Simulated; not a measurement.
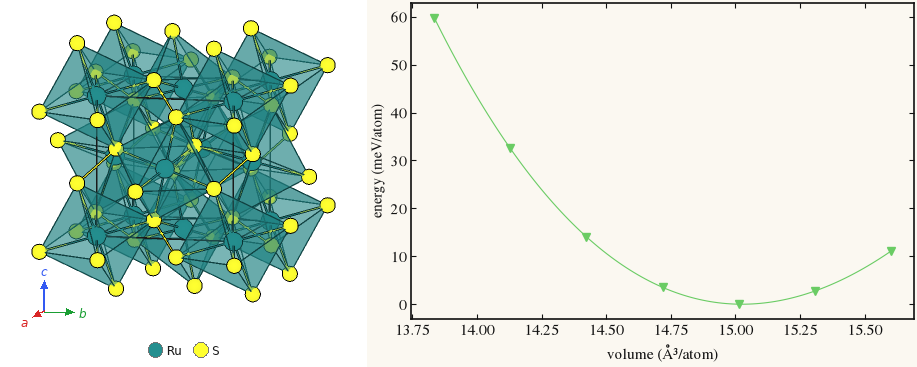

The plot gives the computed energy against volume for RuS₂, space group Pa-3 (No. 205). The conventional cell is drawn beside the plot.

Starting cell:
```
Ru S
1.0
     5.61060    0.00000    0.00000
     0.00000    5.61060    0.00000
     0.00000    0.00000    5.61060
Ru S
4 8
Cartesian
  0.0000 2.8053 2.8053
  2.8053 2.8053 0.0000
  2.8053 0.0000 2.8053
  0.0000 0.0000 0.0000
  2.1787 0.6266 4.9840
  0.6266 4.9840 2.1787
  4.9840 2.1787 0.6266
  3.4319 3.4319 3.4319
  3.4319 4.9840 0.6266
  4.9840 0.6266 3.4319
  0.6266 3.4319 4.9840
  2.1787 2.1787 2.1787
```

Method: all-electron LAPW DFT, no spin polarisation; energies at scaled volumes of the given cell, shape and fractions fixed, counted from the fit's minimum, third-order Birch-Murnaghan fit. Level: PBE.

k mesh 5×5×5; occupations Fermi–Dirac; smearing width 0.05 eV; potentials all electron LAPW, scalar relativistic; program settings basis error eV/atom 0.001.

From this curve and the settings, what does the calculation give for the pressure at the same points?

The pressure falls from 17.45 GPa at volume 13.83 Å³/atom to −5.92 GPa at 15.60 Å³/atom, and changes sign near 15.03 Å³/atom.

```json
{"volume (Å³/atom)": "13.83", "pressure (GPa)": "17.45"}
{"volume (Å³/atom)": "14.13", "pressure (GPa)": "12.35"}
{"volume (Å³/atom)": "14.42", "pressure (GPa)": "7.80"}
{"volume (Å³/atom)": "14.72", "pressure (GPa)": "3.76"}
{"volume (Å³/atom)": "15.01", "pressure (GPa)": "0.15"}
{"volume (Å³/atom)": "15.31", "pressure (GPa)": "-3.06"}
{"volume (Å³/atom)": "15.60", "pressure (GPa)": "-5.92"}
```

Limits of the calculation: shape and atomic fractions are frozen while scaling, which makes layered, chain and framework solids too stiff.

The PBE equation of state behind this (12 atoms in its input) took 1.7 min of wall time on 8 threads of Intel Xeon Platinum 8259CL (Skylake/Cascade Lake). The host was shared, and the program was a development build.
